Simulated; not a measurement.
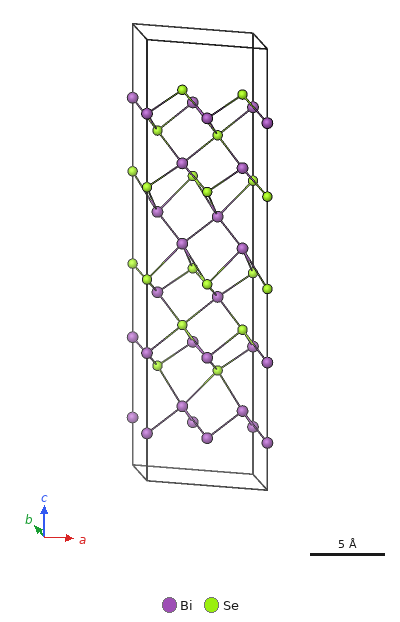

**Figure 1.** The structure as given in the input (ball-and-stick view of the 2 × 1 repeat of the cell, with the vacuum cut short, seen slightly off an axis). An atom can appear more than once, as a periodic image.

**Single-point calculation of Bi4Se3 (part 1 of 2)**

The run: single-point calculation of Bi4Se3 (slab, 14 atoms in the cell). Method and program: DFT PBE, scalar-relativistic, plane waves, PAW, no spin polarisation.

The structure derives from an entry of the Crystallography Open Database. It belongs to a series of runs on one base structure; here: functional: pbe.

Output
```
Engine: dft, x86_64-unknown-linux-gnu
Pseudopotentials: kind: paw
Pseudopotential: Bi, paw, valence charge 15, recommended cutoff 420 eV (normal), Bi.paw
Pseudopotential: Se, paw, valence charge 16, recommended cutoff 420 eV (normal), Se.paw
Functional definition: PBE
  parameter kappa = 0.804
  parameter beta = 0.06672455060314922
  exchange = pbe_x(kappa = kappa, mu = beta*pi^2/3)
  correlation = pbe_c(beta = beta)
Crystal: 14 atoms, lattice volume = 612.983 Å³
Basis set: ecut = 420 eV, 11945 PW (Γ), exchange–correlation on 60×60×540 points (8 copies of the dense FFT grid, shifted against one another)
Bands: 130, of which v1, the nominal top of the filled ones, is band 108 counted from 1 (107 counted from 0)
Symmetry: 6 space group operations
Space group: P3m1 (ITA 156), of the structure as read, at distance tolerance 8.5e-5 Å
k-points: 12 of 81 (time reversal used)
Non-local potential: Bi, projectors of the file, l = 0: 2, l = 1: 2, l = 2: 2, l = 3: 2
Non-local potential: Se, projectors of the file, l = 0: 2, l = 1: 2, l = 2: 3, l = 3: 1
PAW form: soft (Blöchl's): semilocal exchange-correlation on the pseudo side does not see the compensation charge
PAW one-centre angular grid: Bi, 590 points (default); XC on 64 Gauss nodes
PAW one-centre angular grid: Se, 590 points (default); XC on 64 Gauss nodes
Initial density: superposition of atomic densities (neutral atoms: chi_scale 0, normalization atom), corrected by the library's trained network
Initial wavefunctions: pseudopotential atomic-orbital guess
Functional: x = pbe(κ = 0.804, μ = 0.2195149727645171), c = pbe(β = 0.06672455060314922)
SCF iter   1: F=—  HF=-131990.404180 eV  |F-HF|=—  |Δ(HF+E_count)|=         —  Δρ=1.53e-3  dr2=1.43e-1  ethr=1.77e-3  p=-0.103 e·Å  D=-3.03e-2 V/Å  ΔV_dip=1.18 eV  dr2_dipole=1.31e-1  V_vac-E_F(+/−)=5.33/4.15 eV  ⟨swp⟩=8.0  Hψ=6604  notcnv=0  defer=6
efield: sawtooth ramp at fractional position 0.9800 (placed from the atoms, in the widest stretch of the axis that holds none; the zero of the levels goes with the place), width 0.0400; the density the first Hamiltonian is built on has a dipole p = -0.103 e·Å; the dipole correction subtracts the counter field D = -3.03e-2 V/Å, which shifts the + side's vacuum level by +1.18 eV against the − side's; the planar-averaged density in the ramp window peaks in size at 6.3e-5 e/Å³
preconditioner: auto → LDOS  [metal: Δε(μ)=0.065 eV  Ē_g=8.928 eV  σ=0.100 eV  W_gap=0.33  n_scr=142 (ndim 8)  ℏωp=13.1 eV  f_vac=0.316  D(μ)=0.97/eV (n_scr^D=6)  β→1.0]
SCF iter   2: F=—  HF=-131990.513061 eV  |F-HF|=—  |Δ(HF+E_count)|=   1.09e-1  Δρ=3.85e-3  dr2=1.42e0  ethr=6.62e-5  p=0.006 e·Å  D=1.73e-3 V/Å  ΔV_dip=-0.07 eV  dr2_dipole=9.56e-1  V_vac-E_F(+/−)=4.27/4.34 eV  ⟨swp⟩=2.0  Hψ=2812  notcnv=0  defer=187
SCF iter   3: F=—  HF=-131990.427156 eV  |F-HF|=—  |Δ(HF+E_count)|=   8.59e-2  Δρ=2.43e-3  dr2=4.78e-1  ethr=6.62e-5  p=-0.112 e·Å  D=-3.31e-2 V/Å  ΔV_dip=1.29 eV  dr2_dipole=7.90e-2  V_vac-E_F(+/−)=5.48/4.19 eV  ⟨swp⟩=2.3  Hψ=2213  notcnv=0  defer=187
SCF iter   4: F=—  HF=-131990.389352 eV  |F-HF|=—  |Δ(HF+E_count)|=   3.78e-2  Δρ=3.41e-4  dr2=1.05e-2  ethr=6.62e-5  p=-0.082 e·Å  D=-2.43e-2 V/Å  ΔV_dip=0.95 eV  dr2_dipole=7.55e-3  V_vac-E_F(+/−)=5.14/4.19 eV  ⟨swp⟩=1.4  Hψ=1844  notcnv=0  defer=26
SCF iter   5: F=—  HF=-131990.388903 eV  |F-HF|=—  |Δ(HF+E_count)|=   4.49e-4  Δρ=2.48e-4  dr2=2.76e-3  ethr=4.84e-6  p=-0.077 e·Å  D=-2.26e-2 V/Å  ΔV_dip=0.88 eV  dr2_dipole=6.73e-5  V_vac-E_F(+/−)=5.10/4.22 eV  ⟨swp⟩=2.0  Hψ=1637  notcnv=0  defer=26
SCF iter   6: F=—  HF=-131990.388635 eV  |F-HF|=—  |Δ(HF+E_count)|=   2.68e-4  Δρ=7.38e-5  dr2=2.83e-4  ethr=1.28e-6  p=-0.075 e·Å  D=-2.21e-2 V/Å  ΔV_dip=0.86 eV  dr2_dipole=2.17e-9  V_vac-E_F(+/−)=5.08/4.22 eV  ⟨swp⟩=2.0  Hψ=1633  notcnv=0  defer=26
SCF iter   7: F=—  HF=-131990.388625 eV  |F-HF|=—  |Δ(HF+E_count)|=   1.04e-5  Δρ=2.79e-5  dr2=1.35e-5  ethr=1.31e-7  p=-0.075 e·Å  D=-2.21e-2 V/Å  ΔV_dip=0.86 eV  dr2_dipole=3.08e-7  V_vac-E_F(+/−)=5.08/4.22 eV  ⟨swp⟩=2.0  Hψ=1649  notcnv=0  defer=26
SCF iter   8: F=—  HF=-131990.388013 eV  |F-HF|=—  |Δ(HF+E_count)|=   6.12e-4  Δρ=1.55e-5  dr2=5.01e-6  ethr=6.26e-9  p=-0.075 e·Å  D=-2.20e-2 V/Å  ΔV_dip=0.86 eV  dr2_dipole=6.29e-7  V_vac-E_F(+/−)=5.08/4.22 eV  ⟨swp⟩=2.2  Hψ=1832  notcnv=0  defer=28
SCF iter   9: F=—  HF=-131990.388013 eV  |F-HF|=—  |Δ(HF+E_count)|=   2.43e-7  Δρ=7.22e-6  dr2=7.24e-7  ethr=2.32e-9  p=-0.075 e·Å  D=-2.20e-2 V/Å  ΔV_dip=0.86 eV  dr2_dipole=2.82e-7  V_vac-E_F(+/−)=5.08/4.22 eV  ⟨swp⟩=2.0  Hψ=1643  notcnv=0  defer=28
SCF iter  10: F=-131990.388013 eV  HF=-131990.388013 eV  |F-HF|=6.59e-8  |Δ(HF+E_count)|=   1.65e-7  Δρ=2.51e-6  dr2=8.99e-8  ethr=4.63e-11  p=-0.075 e·Å  D=-2.20e-2 V/Å  ΔV_dip=0.86 eV  dr2_dipole=4.46e-8  V_vac-E_F(+/−)=5.08/4.22 eV  ⟨swp⟩=18.2  Hψ=14805  notcnv=0
SCF 1 converged in 10 iterations: F = -131990.388013 eV  dr2 = 8.99e-8
  greatest PAW one-centre occupation: 1.000 electrons in one spin orbital (limit 2), on the Se atom at site 6 (counted from 0), in its partial waves of l = 2
```

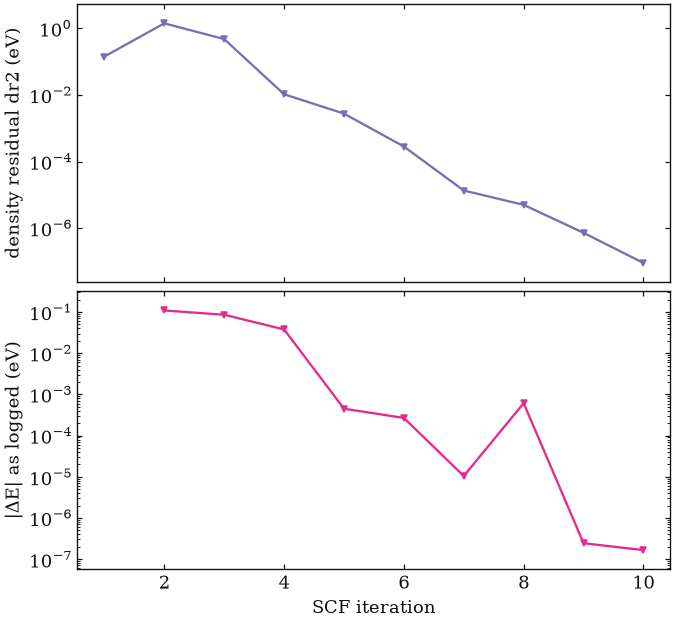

**Figure 2.** Convergence of the self-consistent field: density residual dr2 and size of the energy change against the SCF iteration. The residual comes down, with one marked jump up, by a factor of about 10, at step 2.

```
WARN: The output density's exchange-correlation potential varies sharply where the density is thin. Do not read a vacuum level from v_tot or v_xc, or from such a field of the output density. On a cell that repeats whose density bears no net charge and no dipole along the vacuum's axis use v_es (v_loc + v_h of the components); under efield.dipole_correction with no amplitude use v_es + v_field, which holds any external_charges[].barrier, or the levels of the report's work_function block, which leave it out; under a non-zero efield.amplitude the vacuum is tilted and has no level; on a cell that repeats and bears such a dipole with no correction it is tilted too, and efield.dipole_correction with no amplitude gives each side of its ramp a level where efield: is served; in a cell that repeats whose density bears a net charge (total_charge, or a fill off its count) it is curved and has none; of a slab under crystal.periodic whose density bears no net charge use v_es, which has a level on each side, short of where the two are joined; of another it falls or rises all the way out and has none; of a slab beside external_charges read slab_vacuum_level instead, which it has where they leave it neutral. The grid or the basis barely resolves most such structure, and the values can differ between equally converged runs; as a rule a tighter scf.convergence.dr2_threshold does not remove it. Where the density itself ripples (under the LDA too) a higher basis.ecutwfc lessens it. The files hold the spikes' plane waves up to the density's cutoff. Files: v_tot_of_output_density and the like, and their columns of v_z.tsv (output.write_potential); v_xc_of_output_density and the like, and their columns of v_comp_z.tsv (output.write_potential_components). Measured: with its Gaussian average of σ = 0.25 Å subtracted twice, the exchange-correlation potential is over 0.1 eV at 63 of the grid points where the equally averaged density (valence and model cores) is under 1e-3 e/Å³, and 0.159 eV at the most among them, at an averaged density of 1.3e-8 e/Å³. The input density's (outcome.potential() and, of a run that writes arrays, v_tot and v_xc) is over 0.1 eV, so measured, at 1 points of its own thin density, 0.100 eV at the most. See output.write_potential in the manual, Limitations
SCF converged after 10 iterations
Free energy (F): -131990.388013 eV
Harris-Foulkes:  -131990.388013 eV  (|F-HF|=6.59e-8)
Internal energy: -131990.381571 eV  (E = F + TS)
E sigma→0 (E₀):  -131990.384792 eV
Entropy (-TS):   -0.006442 eV (-0.460 meV/atom)
Fermi energy:    5.199730 eV
Dipole field:    D = -0.022201 V/Å  (p = -0.075206 e·Å, saw-weighted, corrected)
Work function:   Φ+ = 5.0791 eV   Φ− = 4.2139 eV
Levels:          The Fermi level and band energies are counted from a zero that moves with the ramp; work functions are not
--- Per-component energies (eV) ---
  E_band       = -4054.567854
  E_kinetic    = 3125.508719
  E_local      = -218191.234444  (includes V_loc(G=0)·N_el)
  E_nonlocal   = 911.064283
  E_hartree    = 106409.267115
  E_xc         = -1838.383279
  E_vxc        = -1745.784182  (∫ρ·V_xc dr)
  E_paw        = -96771.110164  (= ΣΔE_a)
  E_vpaw       = -973.741047  (= ΣTr[D̂ρ^β])
  E_aug_tail   = -0.006989  (compensation charges beyond the density's cutoff)
  E_efield     = 0.000835  (sawtooth field / dipole correction)
  E_vefield    = 1.101421  (∫n·V_field dr)
  E_ewald      = 74364.512354
  E_smearing   = -0.006442  (= −TS)
  E_closure    = 0.000000  (closes the sum)
  Σ components = -131990.388013   (vs F -131990.388013, Δ=0.00e0)
--- Forces (eV/Å), atoms counted from 1 ---
  atom   1  Bi     0.00000000    -0.00000000    -0.24631223
  atom   2  Bi    -0.00000000     0.00000000     0.02449295
  atom   3  Se     0.00000000     0.00000000    -0.06574539
  atom   4  Bi     0.00000000    -0.00000000     0.00677536
  atom   5  Se     0.00000000    -0.00000000    -0.04138171
  atom   6  Bi     0.00000000     0.00000000     0.03514855
  atom   7  Se     0.00000000    -0.00000000     0.03485925
  atom   8  Bi     0.00000000     0.00000000    -0.05991711
  atom   9  Bi     0.00000000    -0.00000000     0.06339272
  atom  10  Se     0.00000000     0.00000000    -0.09011768
  atom  11  Bi     0.00000000    -0.00000000     0.06088848
  atom  12  Se     0.00000000    -0.00000000    -0.16030621
  atom  13  Bi     0.00000000     0.00000000     0.45731313
  atom  14  Se     0.00000000    -0.00000000    -0.01912657
  max |Σ_I F_I| component: 3.64e-5 eV/Å
--- Stress (GPa, compression-positive) ---
        1.478400       0.000000       0.000000
        0.000000       1.478400      -0.000000
        0.000000      -0.000000       1.685946
  P = ⅓ Tr σ = 1.5476 GPa (15.476 kbar)
--- Band table (eV; the first three rows and the last of 12) ---
  k-point 0: bands = ["-42.8434", "-42.8434", "-42.8431", "-42.8431", "-42.8361", "-42.8361", "-42.8349", "-42.8349", "-42.8327", "-42.8312", "-42.7723", "-42.7707", "-42.7707", "-42.7598", "-42.7598", "-42.7304", "-42.7304", "-42.7232", "-42.7232", "-42.7198", "-42.6050", "-42.6039", "-42.6039", "-42.5940", "-42.5940", "-42.4122", "-42.4122", "-42.3864", "-42.3864", "-42.3768", "-18.4843", "-18.4843", "-18.4726", "-18.4660", "-18.4660", "-18.4620", "-18.4620", "-18.4509", "-18.4437", "-18.4437", "-18.3802", "-18.3802", "-18.3692", "-18.3621", "-18.3621", "-18.3199", "-18.3199", "-18.3136", "-18.3056", "-18.3056", "-17.4556", "-17.4556", "-17.4213", "-17.4213", "-17.3231", "-17.3231", "-17.3196", "-17.2854", "-17.2731", "-17.2731", "-17.1038", "-17.1038", "-17.0990", "-17.0908", "-17.0893", "-17.0893", "-16.9977", "-16.9977", "-16.9813", "-16.9813", "-9.7163", "-9.5332", "-9.1682", "-8.8778", "-8.2014", "-7.8863", "-7.2626", "-7.1686", "-5.2149", "-4.9578", "-4.1403", "-3.8342", "-3.1542", "-3.0088", "2.3742", "2.3742", "2.4246", "2.5367", "2.5367", "2.5959", "2.5959", "2.6143", "2.8304", "2.8573", "2.8573", "2.9467", "2.9527", "2.9527", "3.2957", "3.2957", "3.3387", "3.6476", "4.3307", "4.6051", "4.9900", "5.1851", "5.1851", "5.2626", "5.2626", "5.7465", "5.8135", "5.8135", "6.0274", "6.0274", "6.1751", "6.6387", "6.8882", "6.8882", "7.0094", "7.1950", "7.1950", "7.3337", "7.9335", "7.9335", "8.0686", "8.0686", "9.0630", "9.7799", "10.3889", "10.6273"]
```

The PBE single point behind this (14 atoms in its input) took 39 s of wall time on 2 threads of Intel Xeon 6975P-C (Granite Rapids), with a peak memory of 1.6 GiB. Launch command: `dft run input.yaml --threads 2 --pin off --max-ram 5120MiB --backend cpu --events-out ev --progress --plain --runs-dir out`. The host was shared with other jobs. The program was a development build.
